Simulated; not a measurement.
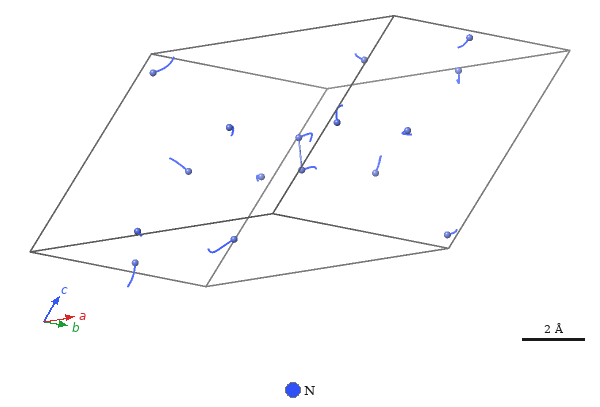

Molecular dynamics of a 16-atom cell of N (set up in P2_13), 160 fs long. Lines trace each atom's path, in the colour of its element; spheres stand at the starting positions. Seen from a free direction in the reduced simulation cell.

All numbers below come from DFT PBE+D3(BJ), scalar-relativistic, plane waves, PAW. Settings: plane-wave cutoff 420 eV; k-point mesh 2 × 2 × 2; Fermi-Dirac smearing 0.02 eV; Nosé-Hoover thermostat (NVT); set temperature 200 K; time step 2 fs.

Question: What do the traces tell about the motion?

Answer: Root-mean-square distances from the starting positions over the second half, with the common drift of all atoms taken out: N 0.52 Å. The heavy atoms stay within a fraction of a molecule's size of their starting places; so short a run doesn't tell a liquid from a solid. The conserved quantity stays between −0.043 and 0.95 meV per atom of its start. A straight-line fit has a slope that amounts to +0.16 meV per atom over 160 fs (1.0 % of the mean kinetic energy), and the ripple about it is 7.7 % of the kinetic energy's fluctuation. That is tolerable for a short run, though not tight (an offset or drift over 2 % of the kinetic energy, or a ripple over 7 %).

The run took about 4 core-minutes on a shared host.
